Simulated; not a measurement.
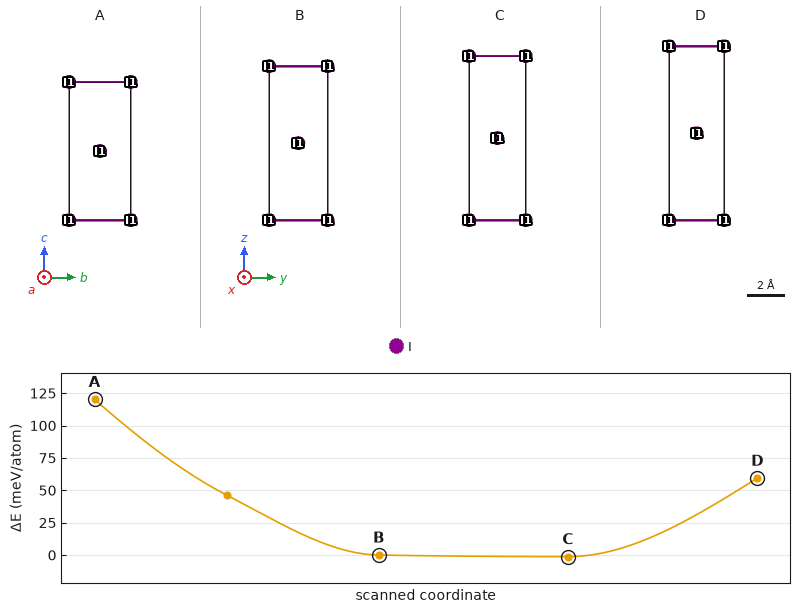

A scan of crystalline I (I4/mmm) along one coordinate. x, y and z are the Cartesian axes of the input. A ball-and-stick model of the conventional cell (2 times the calculation's cell), repeated 1 × 1 × 1 with one cell outlined, seen along the a axis. Lengths and directions refer to the drawn axes.

Theory: DFT LDA, scalar-relativistic, plane waves, PAW. Set-up: plane-wave cutoff 420 eV; k-point mesh 22 × 22 × 22; occupations gaussian; smearing width 0.15 eV; no spin polarisation. Energies (free energies at the smearing named) are counted from the cell as listed in its source, which wasn't relaxed.

What is being scanned?

The ratio of the cell's length along z to its lengths across, counted as 1 for the reference, is changed at fixed volume (a c/a path), with the atoms kept at their fractional coordinates. In the frames the relative ratio is 0.85 (A), 1.00 (B), 1.10 (C), 1.20 (D). Of the computed points the lowest is at the relative ratio 1.10, −1.3 meV/atom. The end points stand at 120.1 meV/atom (0.85) and 59.3 meV/atom (1.20). The unrelaxed reference is under a pressure of −2.3 GPa. The distortion keeps the space group I4/mmm. At the relative ratio 1.20 the cell of the drawing goes a 3.235 → 3.044 Å, b 3.235 → 3.044 Å, c 8.530 → 9.632 Å.

Limits of the set-up: an odd number of electrons was run without spin polarisation, which fails if the electron would localise.

Cost: 5 of the runs behind this (LDA single point) took 38 to 56 s of wall time each (median 41 s), on one thread (processor not recorded). The program was a development build.
